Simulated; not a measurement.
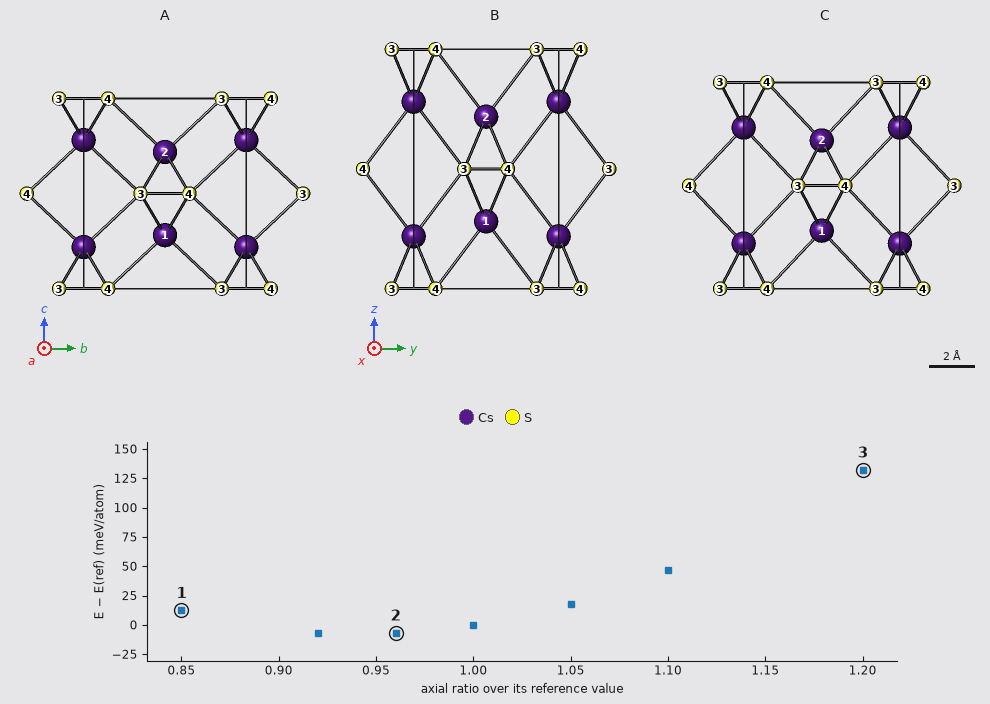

A scan of solid CsS (Immm): the ratio of the cell's length along z to its lengths across, counted as 1 for the reference, is changed at fixed volume (a c/a path), with the atoms kept at their fractional coordinates. x, y and z are the Cartesian axes of the input. The frames are shuffled; the numbered points of the plot belong to them. Style: ball-and-stick. Shown: the conventional cell (2 times the calculation's cell), along the a axis. Lengths and directions refer to the drawn axes.

These are results of DFT LDA, scalar-relativistic, plane waves, PAW, not measurements. Set-up: plane-wave cutoff 420 eV; k-point mesh 8 × 8 × 8; occupations gaussian; smearing width 0.05 eV; no spin polarisation. Energies (free energies at the smearing named) are counted from the cell as listed in its source, which wasn't relaxed.

Which frame belongs to which numbered point?

Point 1 is frame A (the relative ratio 0.85, 12.4 meV/atom); 2 is frame C (the relative ratio 0.96, −6.9 meV/atom); 3 is frame B (the relative ratio 1.20, 132.1 meV/atom). The lowest computed point lies at the relative ratio 0.96 (−6.9 meV/atom). The end points stand at 12.4 meV/atom (0.85) and 132.1 meV/atom (1.20). The unrelaxed reference is under a pressure of −1.8 GPa. The distortion keeps the space group Immm. At the relative ratio 1.20 the cell of the drawing goes a 5.232 → 4.924 Å, b 6.992 → 6.580 Å, c 9.615 → 10.858 Å.

Run times: 7 of the runs behind this (LDA single point; inputs of 4 atoms) needed 12 to 13 s of wall time each (median 12 s), on one thread (processor not recorded). The program was a development build.
